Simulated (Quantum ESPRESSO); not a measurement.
# TiO2 (P4_2/mnm) in Quantum ESPRESSO: reference runs

How does TiO2 come out in PBE? The cell is run as given and disturbed.

Program: Quantum ESPRESSO 7.5. These are calculated values, not measurements. Logs are shortened: lines on timing, memory, paths and dates and some standing lists are left out, and cuts for length are marked.

## Step 1: Starting point

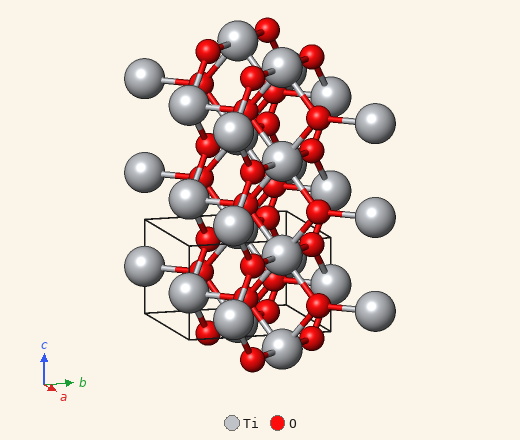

The structure, seen slightly off an axis (titanium light grey, oxygen red).

The cell is a database's computed one.

## Step 2: Single point, PBE

File pw.in:

```
&CONTROL
  calculation = 'scf'
  prefix = 'pwscf'
  outdir = './tmp'
  pseudo_dir = './pseudo'
  tprnfor = .true.
  tstress = .true.
  disk_io = 'low'
/
&SYSTEM
  ibrav = 0
  nat = 6
  ntyp = 2
  ecutwfc = 55
  ecutrho = 440
  nbnd = 33
  occupations = 'smearing'
  smearing = 'fd'
  degauss = 0.00367493
/
&ELECTRONS
  conv_thr = 1.2d-09
  electron_maxstep = 120
  mixing_beta = 0.5
/
ATOMIC_SPECIES
Ti    47.8670 ti_pbe_v1.4.uspp.F.UPF
O     15.9990 O.pbe-n-kjpaw_psl.0.1.UPF
CELL_PARAMETERS angstrom
   4.5998373239    0.0000000000    0.0000000000
   0.0000000000    4.5998373239    0.0000000000
   0.0000000000    0.0000000000    2.9592135600
ATOMIC_POSITIONS crystal
Ti     0.0000000000    0.0000000000    0.5000000000
Ti     0.5000000000    0.5000000000    0.0000000000
O      0.3043213200    0.3043213200    0.5000000000
O      0.1956786800    0.8043213200    0.0000000000
O      0.8043213200    0.1956786800    0.0000000000
O      0.6956786800    0.6956786800    0.5000000000
K_POINTS automatic
6 6 9 0 0 0
```

File pp_density.in:

```
&INPUTPP
  prefix = 'pwscf'
  outdir = './tmp'
  filplot = 'density.dat'
  plot_num = 0
/
&PLOT
  nfile = 1
  filepp(1) = 'density.dat'
  iflag = 3
  output_format = 6
  fileout = 'density.cube'
/
```

File pp_potential.in:

```
&INPUTPP
  prefix = 'pwscf'
  outdir = './tmp'
  filplot = 'potential.dat'
  plot_num = 11
/
&PLOT
  nfile = 1
  filepp(1) = 'potential.dat'
  iflag = 3
  output_format = 6
  fileout = 'potential.cube'
/
```

Potentials or basis: SSSP 1.3 efficiency PBE.

Started as:

```bash
$ OMP_NUM_THREADS=1 pw.x -in pw.in > pw.out
$ OMP_NUM_THREADS=1 pp.x -in pp_density.in > pp_density.out
$ OMP_NUM_THREADS=1 pp.x -in pp_potential.in > pp_potential.out
```

pw.out:

```text
This program is part of the open-source Quantum ESPRESSO suite
     for quantum simulation of materials; please cite
         "P. Giannozzi et al., J. Phys.:Condens. Matter 21 395502 (2009);
         "P. Giannozzi et al., J. Phys.:Condens. Matter 29 465901 (2017);
         "P. Giannozzi et al., J. Chem. Phys. 152 154105 (2020);
     in publications or presentations arising from this work. More details at

     file O.pbe-n-kjpaw_psl.0.1.UPF: wavefunction(s)  2P renormalized
     Message from routine setup:
     using ibrav=0 with symmetry is DISCOURAGED, use correct ibrav instead

     G-vector sticks info
     --------------------
     sticks:   dense  smooth     PW     G-vecs:    dense   smooth      PW
     Sum        2637    1321    401                65809    23275    3839

     Using Slab Decomposition

     bravais-lattice index     =            0
     lattice parameter (alat)  =       8.6924  a.u.
     unit-cell volume          =     422.5303 (a.u.)^3
     number of atoms/cell      =            6
     number of atomic types    =            2
     number of electrons       =        48.00
     number of Kohn-Sham states=           33
     kinetic-energy cutoff     =      55.0000  Ry
     charge density cutoff     =     440.0000  Ry
     scf convergence threshold =      1.2E-09
     mixing beta               =       0.5000
     number of iterations used =            8  plain     mixing
     Exchange-correlation= SLA  PW   PBX  PBC
                           (   1   4   3   4   0   0   0)

     celldm(1)=   8.692433  celldm(2)=   0.000000  celldm(3)=   0.000000
     celldm(4)=   0.000000  celldm(5)=   0.000000  celldm(6)=   0.000000

     crystal axes: (cart. coord. in units of alat)
               a(1) = (   1.000000   0.000000   0.000000 )
               a(2) = (   0.000000   1.000000   0.000000 )
               a(3) = (   0.000000   0.000000   0.643330 )

     reciprocal axes: (cart. coord. in units 2 pi/alat)
               b(1) = (  1.000000  0.000000  0.000000 )
               b(2) = (  0.000000  1.000000  0.000000 )
               b(3) = (  0.000000  0.000000  1.554412 )

     PseudoPot. # 1 for Ti read from file:
     ti_pbe_v1.4.uspp.F.UPF
     Pseudo is Ultrasoft + core correction, Zval = 12.0
     Generated by new atomic code, or converted to UPF format
     Using radial grid of  851 points,  6 beta functions with:
                l(1) =   0
                l(2) =   0
                l(3) =   1
                l(4) =   1
                l(5) =   2
                l(6) =   2
     Q(r) pseudized with  6 coefficients,  rinner =    1.000   1.000   1.000
                                                       1.000   1.000

     PseudoPot. # 2 for O  read from file:
     O.pbe-n-kjpaw_psl.0.1.UPF
     Pseudo is Projector augmented-wave + core cor, Zval =  6.0
     Generated using "atomic" code by A. Dal Corso  v.5.0.99 svn rev. 10869
     Shape of augmentation charge: BESSEL
     Using radial grid of 1095 points,  4 beta functions with:
                l(1) =   0
                l(2) =   0
                l(3) =   1
                l(4) =   1
     Q(r) pseudized with 0 coefficients

     atomic species   valence    mass     pseudopotential
     Ti               12.00    47.86700     Ti( 1.00)
     O                 6.00    15.99900     O ( 1.00)

     16 Sym. Ops., with inversion, found ( 8 have fractional translation)

   Cartesian axes

     site n.     atom                  positions (alat units)
         1        Ti     tau(   1) = (   0.0000000   0.0000000   0.3216650  )
         2        Ti     tau(   2) = (   0.5000000   0.5000000   0.0000000  )
         3        O      tau(   3) = (   0.3043213   0.3043213   0.3216650  )
         4        O      tau(   4) = (   0.1956787   0.8043213   0.0000000  )
         5        O      tau(   5) = (   0.8043213   0.1956787   0.0000000  )
         6        O      tau(   6) = (   0.6956787   0.6956787   0.3216650  )

     number of k points=    50  Fermi-Dirac smearing, width (Ry)=  0.0037
                       cart. coord. in units 2pi/alat
        k(    1) = (   0.0000000   0.0000000   0.0000000), wk =   0.0061728
        k(    2) = (   0.0000000   0.0000000   0.1727125), wk =   0.0123457
        k(    3) = (   0.0000000   0.0000000   0.3454249), wk =   0.0123457
        k(    4) = (   0.0000000   0.0000000   0.5181374), wk =   0.0123457
        k(    5) = (   0.0000000   0.0000000   0.6908498), wk =   0.0123457
        k(    6) = (   0.0000000   0.1666667   0.0000000), wk =   0.0246914
[... 42 lines left out ...]
        k(   49) = (  -0.5000000  -0.5000000   0.5181374), wk =   0.0123457
        k(   50) = (  -0.5000000  -0.5000000   0.6908498), wk =   0.0123457

     Dense  grid:    65809 G-vectors     FFT dimensions: (  60,  60,  40)

     Smooth grid:    23275 G-vectors     FFT dimensions: (  48,  48,  30)

     Check: negative core charge=   -0.000004

     Initial potential from superposition of free atoms

     starting charge      45.9999, renormalised to      48.0000

     negative rho (up, down):  2.509E-03 0.000E+00
     Starting wfcs are   36 randomized atomic wfcs

     Self-consistent Calculation

     iteration #  1     ecut=    55.00 Ry     beta= 0.50
     Davidson diagonalization with overlap
     ethr =  1.00E-02,  avg # of iterations =  2.0

     negative rho (up, down):  3.808E-03 0.000E+00

     total energy              =    -405.35645328 Ry
     estimated scf accuracy    <       1.28116693 Ry

     iteration #  2     ecut=    55.00 Ry     beta= 0.50
     Davidson diagonalization with overlap
     ethr =  2.67E-03,  avg # of iterations =  4.0

     negative rho (up, down):  2.139E-03 0.000E+00

     total energy              =    -404.80139289 Ry
     estimated scf accuracy    <       6.36902690 Ry

     iteration #  3     ecut=    55.00 Ry     beta= 0.50
     Davidson diagonalization with overlap
     ethr =  2.67E-03,  avg # of iterations =  3.8

     negative rho (up, down):  2.284E-03 0.000E+00

     total energy              =    -405.91972124 Ry
     estimated scf accuracy    <       0.21465772 Ry

     iteration #  4     ecut=    55.00 Ry     beta= 0.50
     Davidson diagonalization with overlap
     ethr =  4.47E-04,  avg # of iterations =  1.1
[... 55 lines left out ...]
     negative rho (up, down):  2.408E-03 0.000E+00

     total energy              =    -405.92575825 Ry
     estimated scf accuracy    <       0.00000002 Ry

     iteration # 11     ecut=    55.00 Ry     beta= 0.50
     Davidson diagonalization with overlap
     ethr =  4.10E-11,  avg # of iterations =  2.6

     negative rho (up, down):  2.408E-03 0.000E+00

     total energy              =    -405.92575825 Ry
     estimated scf accuracy    <       0.00000002 Ry

     iteration # 12     ecut=    55.00 Ry     beta= 0.50
     Davidson diagonalization with overlap
     ethr =  3.72E-11,  avg # of iterations =  2.0

     negative rho (up, down):  2.408E-03 0.000E+00

     End of self-consistent calculation

          k = 0.0000 0.0000 0.0000 (  2913 PWs)   bands (ev):

   -47.7816 -47.7647 -24.1013 -24.1013 -23.9378 -23.9378 -23.8960 -23.8625
    -9.0886  -7.9204  -7.1948  -7.1948   3.3556   3.7775   4.2085   5.3075
     5.3075   6.5609   6.5609   7.1311   8.4052   8.6576   8.6576   9.1157
    10.9721  11.2593  11.5068  11.6063  11.6063  13.4927  13.6739  15.6952
    15.6952

          k = 0.0000 0.0000 0.1727 (  2913 PWs)   bands (ev):

   -47.7764 -47.7606 -24.0877 -24.0877 -23.9486 -23.9355 -23.9355 -23.9179
    -8.9607  -7.8483  -7.2545  -7.2545   3.5340   3.9117   4.3499   5.1642
     5.1642   6.7618   6.8165   6.8165   7.8984   8.4110   8.4110   9.0545
    11.2742  11.3776  11.4276  11.7643  11.7643  13.5746  13.6778  15.5085
    15.5085

          k = 0.0000 0.0000 0.3454 (  2905 PWs)   bands (ev):

   -47.7631 -47.7502 -24.0795 -24.0560 -24.0519 -24.0519 -23.9305 -23.9305
    -8.6192  -7.6798  -7.4051  -7.4051   4.0074   4.2533   4.7654   5.0233
     5.0233   5.9850   6.9090   7.2452   7.2452   7.8048   7.8048   8.7708
    11.3326  11.5922  11.8046  12.1312  12.1312  13.2883  14.0787  15.2102
    15.2102

          k = 0.0000 0.0000 0.5181 (  2905 PWs)   bands (ev):

   -47.7473 -47.7389 -24.2242 -24.2098 -24.0069 -24.0069 -23.9289 -23.9289
    -8.1755  -7.5753  -7.5753  -7.5350   4.5402   4.6029   5.0986   5.0986
     5.3488   5.4270   6.0307   7.0733   7.0733   7.5461   7.5461   8.1302
    11.4620  11.8272  12.2486  12.5106  12.5106  12.8535  14.4078  15.0845
    15.0845
[... 307 lines left out ...]
   -47.7566 -47.7566 -24.0778 -24.0778 -24.0445 -24.0445 -23.9314 -23.9314
    -8.0529  -8.0529  -7.5258  -7.5258   4.2237   4.2237   4.5931   4.5931
     6.3153   6.3153   6.9194   6.9194   7.3796   7.3796   7.8072   7.8072
    11.7641  11.7641  11.9224  11.9224  12.5480  12.5480  14.8393  14.8393
    15.3934

          k = 0.3333-0.5000 0.5181 (  2910 PWs)   bands (ev):

   -47.7430 -47.7430 -24.2199 -24.2199 -24.0059 -24.0059 -23.9297 -23.9297
    -7.8378  -7.8378  -7.5901  -7.5901   4.3878   4.3878   4.6183   4.6183
     5.7461   5.7461   6.8022   6.8022   7.4092   7.4092   8.1543   8.1543
    11.7286  11.7286  12.1301  12.1301  12.4872  12.4872  14.6265  14.6265
    15.5076

          k = 0.3333-0.5000 0.6908 (  2896 PWs)   bands (ev):

   -47.7342 -47.7342 -24.3147 -24.3147 -23.9677 -23.9677 -23.9374 -23.9374
    -7.8604  -7.8604  -7.4641  -7.4641   4.2573   4.2573   4.7825   4.7825
     5.6129   5.6129   6.4695   6.4695   7.6788   7.6788   8.3172   8.3172
    11.4921  11.4921  12.2979  12.2979  12.5603  12.5603  14.5333  14.5333
    15.6068

          k =-0.5000-0.5000 0.0000 (  2924 PWs)   bands (ev):

   -47.7731 -47.7731 -24.1137 -24.1137 -23.9302 -23.9302 -23.8791 -23.8791
    -8.4226  -8.4226  -7.3242  -7.3242   3.5829   3.5829   5.2374   5.2374
     6.2686   6.2686   6.9324   6.9324   7.8033   7.8033   8.0374   8.0374
    11.0074  11.0074  11.6285  11.6285  12.9329  12.9329  14.9105  14.9105
    15.6846

          k =-0.5000-0.5000 0.1727 (  2928 PWs)   bands (ev):

   -47.7684 -47.7684 -24.0995 -24.0995 -23.9330 -23.9330 -23.9283 -23.9283
    -8.3197  -8.3197  -7.3789  -7.3789   3.7271   3.7271   4.9048   4.9048
     6.7404   6.7404   7.0177   7.0177   7.3875   7.3875   7.8695   7.8695
    11.2413  11.2413  11.7125  11.7125  12.8099  12.8099  14.9836  14.9836
    15.5067

          k =-0.5000-0.5000 0.3454 (  2916 PWs)   bands (ev):

   -47.7565 -47.7565 -24.0673 -24.0673 -24.0620 -24.0620 -23.9248 -23.9248
    -8.0563  -8.0563  -7.5176  -7.5176   4.0955   4.0955   4.5365   4.5365
     6.5413   6.5413   7.2477   7.2477   7.2512   7.2512   7.6523   7.6523
    11.6781  11.6781  11.9211  11.9211  12.4794  12.4794  15.0943  15.0943
    15.2013

          k =-0.5000-0.5000 0.5181 (  2920 PWs)   bands (ev):

   -47.7430 -47.7430 -24.2163 -24.2163 -24.0142 -24.0142 -23.9256 -23.9256
    -7.7507  -7.7507  -7.6754  -7.6754   4.3900   4.3900   4.4713   4.4713
     5.8264   5.8264   6.8096   6.8096   7.5577   7.5577   8.1270   8.1270
    12.0607  12.0607  12.0643  12.0643  12.1485  12.1485  15.0631  15.0823
    15.0993

          k =-0.5000-0.5000 0.6908 (  2924 PWs)   bands (ev):

   -47.7342 -47.7342 -24.3116 -24.3116 -23.9721 -23.9721 -23.9368 -23.9368
    -7.7785  -7.7785  -7.5467  -7.5467   4.3952   4.3952   4.5601   4.5601
     5.5944   5.5944   6.4345   6.4345   7.7921   7.7921   8.4063   8.4063
    11.7521  11.7521  12.2924  12.2924  12.2951  12.2951  15.0352  15.0354
    15.0815

     the Fermi energy is    10.0202 ev

!    total energy              =    -405.92575825 Ry
     estimated scf accuracy    <          2.3E-11 Ry
     smearing contrib. (-TS)   =      -0.00000000 Ry
     internal energy E=F+TS    =    -405.92575825 Ry

     The total energy is F=E-TS. E is the sum of the following terms:
     one-electron contribution =    -123.73296218 Ry
     hartree contribution      =      85.79835251 Ry
     xc contribution           =     -65.84491535 Ry
     ewald contribution        =    -264.08762723 Ry
     one-center paw contrib.   =     -38.05860601 Ry

     convergence has been achieved in  12 iterations

     negative rho (up, down):  2.408E-03 0.000E+00

     Forces acting on atoms (cartesian axes, Ry/au):

     atom    1 type  1   force =     0.00000000    0.00000000    0.00000000
     atom    2 type  1   force =     0.00000000    0.00000000    0.00000000
     atom    3 type  2   force =     0.00013670    0.00013670   -0.00000000
     atom    4 type  2   force =    -0.00013670    0.00013670   -0.00000000
     atom    5 type  2   force =     0.00013670   -0.00013670   -0.00000000
     atom    6 type  2   force =    -0.00013670   -0.00013670   -0.00000000

     Total force =     0.000387     Total SCF correction =     0.000003

     Computing stress (Cartesian axis) and pressure

     negative rho (up, down):  2.408E-03 0.000E+00
          total   stress  (Ry/bohr**3)                   (kbar)     P=       39.24
   0.00028539   0.00000000   0.00000000           41.98        0.00        0.00
   0.00000000   0.00028539   0.00000000            0.00       41.98        0.00
   0.00000000   0.00000000   0.00022938            0.00        0.00       33.74

=------------------------------------------------------------------------------=
   JOB DONE.
=------------------------------------------------------------------------------=
```

Wall time 1.9 min (1 thread of Arm Neoverse V1, shared host); peak memory 0.33 GiB.

What came out:

| Item | Value |
| --- | --- |
| Free energy | -5522.9013 eV |
| Pressure | 3.9 GPa |
| Largest force | 0.005 eV/Å |
| Band gap on the k mesh | 1.86 eV, direct |

Forces in eV/Å, atoms in the order of the input:
```
Ti   0.000  0.000  0.000
Ti   0.000  0.000  0.000
O    0.004  0.004  0.000
O   -0.004  0.004  0.000
O    0.004 -0.004  0.000
O   -0.004 -0.004  0.000
```

Stress tensor (GPa, compression positive):
```
4.20 0.00 0.00
0.00 4.20 0.00
0.00 0.00 3.37
```

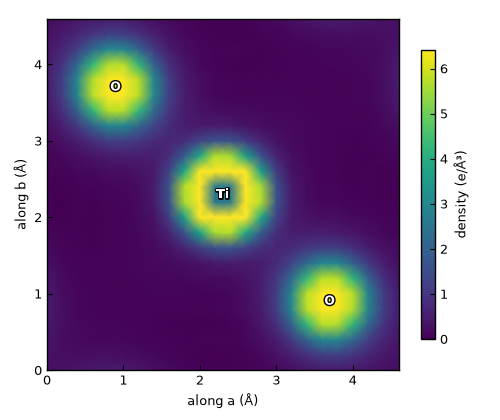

Electron density as the program wrote it (valence pseudo-density) in the ab plane at z = 0.000 (fractional), which holds Ti and O.

Caveat: an odd mesh through Γ misses points on the zone boundary, where band edges often lie.

## Step 3: Single point, PBE (atoms moved at random, drawn with an rms of 0.05 Å)

Edit pw.in of step 2 so:

```diff
@@ -7,3 +7,3 @@
   tstress = .true.
-  disk_io = 'low'
+  disk_io = 'nowf'
 /
@@ -33,8 +33,8 @@
 ATOMIC_POSITIONS crystal
-Ti     0.0000000000    0.0000000000    0.5000000000
-Ti     0.5000000000    0.5000000000    0.0000000000
-O      0.3043213200    0.3043213200    0.5000000000
-O      0.1956786800    0.8043213200    0.0000000000
-O      0.8043213200    0.1956786800    0.0000000000
-O      0.6956786800    0.6956786800    0.5000000000
+Ti    -0.0071520000    0.0075740000    0.4974220000
+Ti     0.4918730000    0.5106150000   -0.0034650000
+O      0.3065360000    0.3035420000    0.4963890000
+O      0.1892690000    0.8078500000    0.0048570000
+O      0.7955150000    0.1941590000    0.0070300000
+O      0.6990960000    0.7056660000    0.5098970000
 K_POINTS automatic
```

Potentials or basis: SSSP 1.3 efficiency PBE.

Started as:

```bash
$ OMP_NUM_THREADS=1 pw.x -in pw.in > pw.out
```

Run time: 5.7 min. Hardware: 1 thread of Arm Neoverse V1, shared host; peak memory 0.5 GiB.

The run converged. Its results:

```yaml
Free_energy: -5522.8661 eV
Pressure: 3.8 GPa
Largest_force: 0.850 eV/Å
Band_gap_on_the_k_mesh: 1.79 eV, indirect (least direct gap 1.81 eV)
```

Forces in eV/Å, atoms in the order of the input:
```
Ti  -0.041  0.101  0.011
Ti   0.048 -0.084 -0.030
O    0.065  0.449  0.254
O    0.351 -0.227 -0.001
O    0.146  0.375 -0.086
O   -0.570 -0.613 -0.148
```

Stress tensor (GPa, compression positive):
```
 4.17  0.18 -0.31
 0.18  4.01 -0.55
-0.31 -0.55  3.26
```

Levels at points of the mesh, in eV from the valence-band top:
| k point | band 20 | band 21 | band 22 | band 23 | band 24 | band 25 | band 26 | band 27 | band 28 | band 29 |
| --- | --- | --- | --- | --- | --- | --- | --- | --- | --- | --- |
| (0.00, 0.00, 0.00) | -2.02 | -0.75 | -0.51 | -0.49 | 0.00 | 1.81 | 2.11 | 2.37 | 2.46 | 2.52 |
| (0.00, -0.50, 0.00) | -3.04 | -1.71 | -1.65 | -0.76 | -0.73 | 2.37 | 2.54 | 2.96 | 3.10 | 3.43 |
| (-0.50, -0.50, 0.00) | -2.14 | -1.37 | -1.32 | -1.15 | -1.11 | 1.79 | 1.94 | 2.47 | 2.54 | 3.71 |
| (-0.50, 0.00, 0.00) | -3.00 | -1.79 | -1.58 | -0.81 | -0.70 | 2.38 | 2.54 | 2.92 | 3.14 | 3.44 |

Caveat: an odd mesh through Γ misses points on the zone boundary, where band edges often lie.

## Step 4: Against experiment

Step 2. The gap isn't set beside the measured one, since this odd mesh misses points on the zone boundary.
